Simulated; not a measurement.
# ZrSe₂: geometry relaxation

ZrSe₂ (3 atoms in the cell), computed with DFT, PBE, plane waves, PAW.

The structure comes from a database or a generator, so it may or may not be a known phase. The run did not end well.

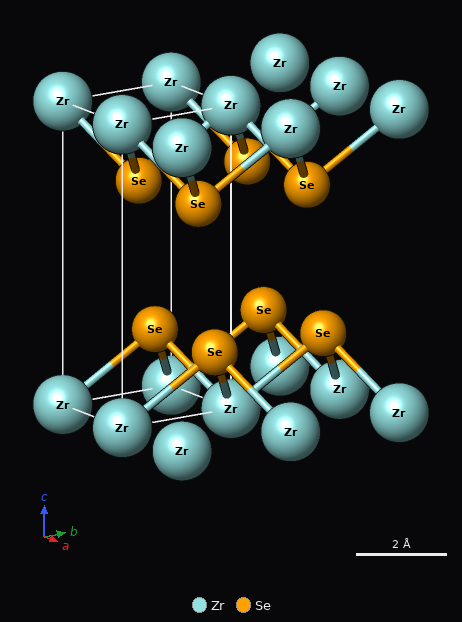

**Figure 1.** The input geometry (ball-and-stick view of the cell of the calculation, repeated 2 × 2 × 1, seen slightly off an axis). Near neighbours in the crystal (not all of them lie inside the picture): Zr has 6 Se at 2.70 Å; Se has 3 Zr at 2.70 Å.

## Outcome

| quantity | value |
| --- | --- |
| outcome | stopped at the time limit |
| space group (tolerance 0.01 Å) | P-3m1 (164) |
| hardware | 1 thread of Intel Xeon (Granite Rapids), 192 GiB of memory available, shared host |
| wall time | 67 s |
| peak memory | 1.1 GiB |

Settings noted for this run: crystal.symmetry set to {"detect": false}. The run was cut off by its time limit, so the output is incomplete.

## Input
```yaml
crystal:
  lattice:
    - [3.7984269062, 0.0, 0.0]
    - [-1.8992134531, 3.2895341952, 0.0]
    - [0.0, 0.0, 6.8236335855]
  atoms:
    - { symbol: Zr, position: [0.0, 0.0, 0.0] }
    - { symbol: Se, position: [0.3333333333, 0.6666666667, 0.2320013271] }
    - { symbol: Se, position: [0.6666666667, 0.3333333333, 0.7679986729] }
  symmetry: { detect: false }
basis:
  ecutwfc: 420
kpoints:
  mp_grid: { grid: [12, 12, 6] }
hamiltonian:
  xc: pbe
scf:
  occupations: { method: gaussian, width: 0.02 }
output:
  forces: true
  eigenvalues: true
  stress: true
relax:
  adjacent_minimum: "off"
  f_tol: 0.01
  max_steps: 80
  cell: { stress_tol: 0.05 }
```

Launched with:
```bash
dft run input.yaml --threads 1 --pin off --max-ram 2560MiB --backend cpu --events-out ev --progress --plain --runs-dir out
```

## Output
```
the start keeps a symmetry that the run doesn't impose, so 3 atoms are moved at random by 1.00e-2 Å, to let the relaxation leave a saddle point. relax.escape_saddle: false keeps them in place
Engine: dft, x86_64-unknown-linux-gnu
Pseudopotentials: kind: paw
Pseudopotential: Zr, paw, valence charge 12, recommended cutoff 420 eV (normal), Zr.paw
Pseudopotential: Se, paw, valence charge 16, recommended cutoff 420 eV (normal), Se.paw
Functional definition: PBE
  parameter kappa = 0.804
  parameter beta = 0.06672455060314922
  exchange = pbe_x(kappa = kappa, mu = beta*pi^2/3)
  correlation = pbe_c(beta = beta)
Crystal: 3 atoms, lattice volume = 85.262 Å³
Basis set: ecut = 420 eV, 1643 PW (Γ), exchange–correlation on 54×54×96 points (8 copies of the dense FFT grid, shifted against one another)
Bands: 27, of which v1, the nominal top of the filled ones, is band 22 counted from 1 (21 counted from 0)
Symmetry: 1 space group operations
k-points: 436 of 864 (time reversal used)
Non-local potential: Zr, projectors of the file, l = 0: 3, l = 1: 2, l = 2: 2, l = 3: 2
Non-local potential: Se, projectors of the file, l = 0: 2, l = 1: 2, l = 2: 3, l = 3: 1
PAW form: soft (Blöchl's): semilocal exchange-correlation on the pseudo side does not see the compensation charge
PAW one-centre angular grid: Zr, 590 points (default); XC on 64 Gauss nodes
PAW one-centre angular grid: Se, 590 points (default); XC on 64 Gauss nodes
Initial density: superposition of atomic densities (neutral atoms: chi_scale 0, normalization atom), corrected by the library's trained network
Initial wavefunctions: pseudopotential atomic-orbital guess
Functional: x = pbe(κ = 0.804, μ = 0.2195149727645171), c = pbe(β = 0.06672455060314922)
SCF iter   1: F=—  HF=-15126.073864 eV  |F-HF|=—  |Δ(HF+E_count)|=         —  Δρ=1.21e-3  dr2=1.56e-3  ethr=1.77e-3  ⟨swp⟩=6.4  Hψ=47393  notcnv=0
preconditioner: auto → Resta (q_TF=auto, 2.443 Å⁻¹)  ε∞=5.3  [insulator: Δε(μ)=0.415 eV  Ē_g=7.767 eV  σ=0.020 eV  W_gap=1.00  n_scr=22 (ndim 8)  ℏωp=16.1 eV  f_vac=0.161  D(μ)=0.00/eV (n_scr^D=0)  ε∞_Penn≈5.3]
SCF iter   2: F=—  HF=-15126.073750 eV  |F-HF|=—  |Δ(HF+E_count)|=   1.14e-4  Δρ=6.71e-4  dr2=1.98e-4  ethr=3.54e-6  ⟨swp⟩=2.1  Hψ=26145  notcnv=0  defer=327
SCF iter   3: F=—  HF=-15126.073921 eV  |F-HF|=—  |Δ(HF+E_count)|=   1.71e-4  Δρ=3.19e-4  dr2=6.69e-5  ethr=4.49e-7  ⟨swp⟩=3.0  Hψ=20950  notcnv=0  defer=327
SCF iter   4: F=—  HF=-15126.073992 eV  |F-HF|=—  |Δ(HF+E_count)|=   7.16e-5  Δρ=6.05e-5  dr2=5.27e-6  ethr=1.52e-7  ⟨swp⟩=2.0  Hψ=14371  notcnv=0  defer=327
SCF iter   5: F=—  HF=-15126.074000 eV  |F-HF|=—  |Δ(HF+E_count)|=   7.36e-6  Δρ=2.21e-5  dr2=5.79e-7  ethr=1.20e-8  ⟨swp⟩=2.0  Hψ=14377  notcnv=0  defer=327
SCF iter   6: F=-15126.074001 eV  HF=-15126.074001 eV  |F-HF|=4.79e-8  |Δ(HF+E_count)|=   1.17e-6  Δρ=5.63e-6  dr2=3.34e-8  ethr=2.27e-10  ⟨swp⟩=8.5  Hψ=54115  notcnv=0
SCF 1 converged in 6 iterations: F = -15126.074001 eV  dr2 = 3.34e-8
  greatest PAW one-centre occupation: 1.000 electrons in one spin orbital (limit 2), on the Se atom at site 2 (counted from 0), in its partial waves of l = 2
relax step   1: F+E_penalty+E_count = -15126.07400086 eV  Δ(F+E_penalty+E_count) = +0.000e0 eV  max|allowed force component| = 7.390e-2 eV/Å  Δτ_max = 0.0000 Å  P = +0.006 GPa  Ω = 85.262 Å³  (6 SCF iters, dr2 threshold 1.00e-7 eV, accepted)
Crystal: 3 atoms, lattice volume = 85.349 Å³
Basis set: ecut = 420 eV, 1665 PW (Γ), exchange–correlation on 54×54×96 points (8 copies of the dense FFT grid, shifted against one another)
Initial density: handed on by an earlier stage of this run
Initial wavefunctions: those handed on with the density
iter 1 solved again at ethr=8.61e-7 eV; its pass at ethr=3.10e-3 eV (dr2=3.79e-4 eV) is discarded
SCF iter   1: F=—  HF=-15126.074274 eV  |F-HF|=—  |Δ(HF+E_count)|=         —  Δρ=8.41e-4  dr2=3.88e-4  ethr=8.61e-7  ⟨swp⟩=2.0  Hψ=49040  notcnv=0
preconditioner: auto → Resta (q_TF=auto, 2.443 Å⁻¹)  ε∞=5.3  [insulator: Δε(μ)=0.402 eV  Ē_g=7.760 eV  σ=0.020 eV  W_gap=1.00  n_scr=22 (ndim 8)  ℏωp=16.1 eV  f_vac=0.163  D(μ)=0.00/eV (n_scr^D=0)  ε∞_Penn≈5.3]
SCF iter   2: F=—  HF=-15126.074202 eV  |F-HF|=—  |Δ(HF+E_count)|=   7.20e-5  Δρ=4.38e-4  dr2=1.06e-4  ethr=8.61e-7  ⟨swp⟩=1.0  Hψ=11772  notcnv=0
SCF iter   3: F=—  HF=-15126.074167 eV  |F-HF|=—  |Δ(HF+E_count)|=   3.47e-5  Δρ=8.16e-5  dr2=1.04e-5  ethr=2.41e-7  ⟨swp⟩=2.0  Hψ=14392  notcnv=0
SCF iter   4: F=—  HF=-15126.074167 eV  |F-HF|=—  |Δ(HF+E_count)|=   5.89e-7  Δρ=3.08e-5  dr2=1.51e-6  ethr=2.36e-8  ⟨swp⟩=2.0  Hψ=20925  notcnv=0
```

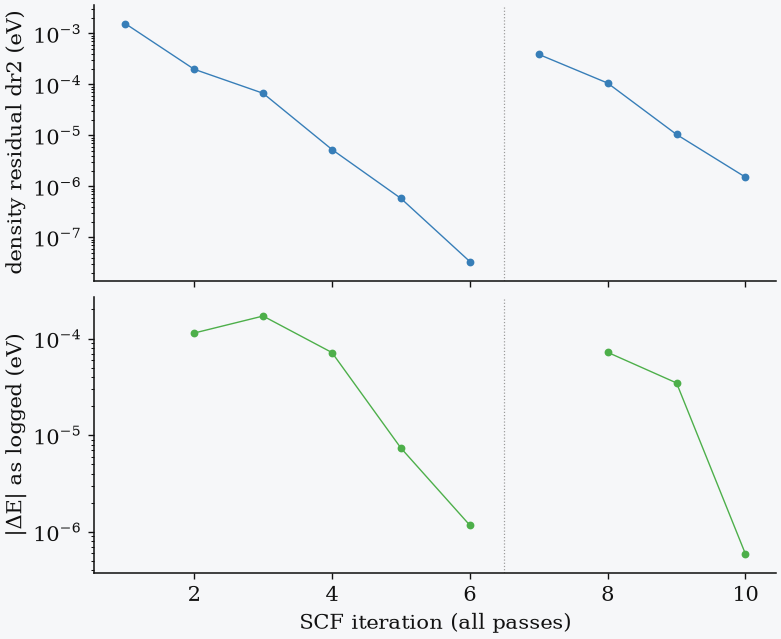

**Figure 2.** Convergence of the self-consistent field: density residual dr2 and size of the energy change against the SCF iteration. Dotted lines part the SCF passes that the log prints in full.

```
Step cancelled. What follows is not a result of the run: it is the report of the last solve that finished, which converged after 6 SCF iterations.
Free energy (F): -15126.074001 eV
Harris-Foulkes:  -15126.074001 eV  (|F-HF|=4.79e-8)
Internal energy: -15126.074001 eV  (E = F + TS)
E sigma→0 (E₀):  -15126.074001 eV
Fermi energy:    7.532408 eV
--- Per-component energies (eV) ---
  E_band       = -954.734430
  E_kinetic    = 569.064916
  E_local      = -6497.548181  (includes V_loc(G=0)·N_el)
  E_nonlocal   = -1114.063318
  E_hartree    = 3058.090006
  E_xc         = -370.690622
  E_vxc        = -387.950517  (∫ρ·V_xc dr)
  E_paw        = -6775.312517  (= ΣΔE_a)
  E_vpaw       = 359.575594  (= ΣTr[D̂ρ^β])
  E_aug_tail   = -0.001165  (compensation charges beyond the density's cutoff)
  E_ewald      = -3995.613119
  E_smearing   = -0.000000  (= −TS)
  E_closure    = 0.000000  (closes the sum)
  Σ components = -15126.074001   (vs F -15126.074001, Δ=0.00e0)
--- Forces (eV/Å), atoms counted from 1 ---
  atom   1  Zr    -0.00394659     0.03667597     0.07390875
  atom   2  Se    -0.01532958    -0.01737435    -0.03855322
  atom   3  Se     0.01927573    -0.01929793    -0.03533185
  max |Σ_I F_I| component: 2.37e-5 eV/Å
--- Stress (GPa, compression-positive) ---
       -0.008556       0.033947      -0.102332
        0.033947       0.002268       0.005525
       -0.102332       0.005525       0.025447
  P = ⅓ Tr σ = 0.0064 GPa (0.064 kbar)
--- Band table (eV; the first three rows and the last of 436) ---
  k-point 0: bands = ["-42.1382", "-39.4910", "-39.4885", "-39.4844", "-39.4830", "-39.4819", "-39.4695", "-39.4672", "-39.4628", "-39.4623", "-39.4605", "-20.1707", "-20.0676", "-20.0672", "-5.6429", "-4.6626", "3.0186", "4.8235", "4.8282", "6.8608", "7.3270", "7.3299", "8.4480", "8.4538", "8.8690", "11.7057", "11.7212"]
  k-point 1: bands = ["-42.1382", "-39.4910", "-39.4885", "-39.4844", "-39.4830", "-39.4819", "-39.4695", "-39.4672", "-39.4628", "-39.4623", "-39.4605", "-20.1707", "-20.0676", "-20.0672", "-5.6223", "-4.6934", "3.1329", "4.8269", "4.8317", "6.5336", "7.3137", "7.3164", "8.4460", "8.4517", "9.0015", "11.7405", "11.7562"]
  k-point 2: bands = ["-42.1382", "-39.4910", "-39.4885", "-39.4844", "-39.4830", "-39.4819", "-39.4695", "-39.4672", "-39.4628", "-39.4623", "-39.4605", "-20.1708", "-20.0676", "-20.0672", "-5.5768", "-4.7591", "3.4071", "4.8337", "4.8386", "5.9384", "7.2874", "7.2896", "8.4418", "8.4476", "9.1631", "11.8120", "11.8271"]
  k-point 435: bands = ["-42.1285", "-39.4901", "-39.4881", "-39.4841", "-39.4827", "-39.4819", "-39.4691", "-39.4663", "-39.4625", "-39.4624", "-39.4600", "-20.2445", "-20.1277", "-20.1058", "-4.8234", "-4.4435", "2.8552", "4.0443", "4.8140", "4.8629", "6.1137", "6.3153", "7.7415", "9.9055", "10.2535", "11.9154", "12.4460"]
End of that report.
Error: SIGTERM received: cancelled by the caller after 4 completed SCF iterations
```
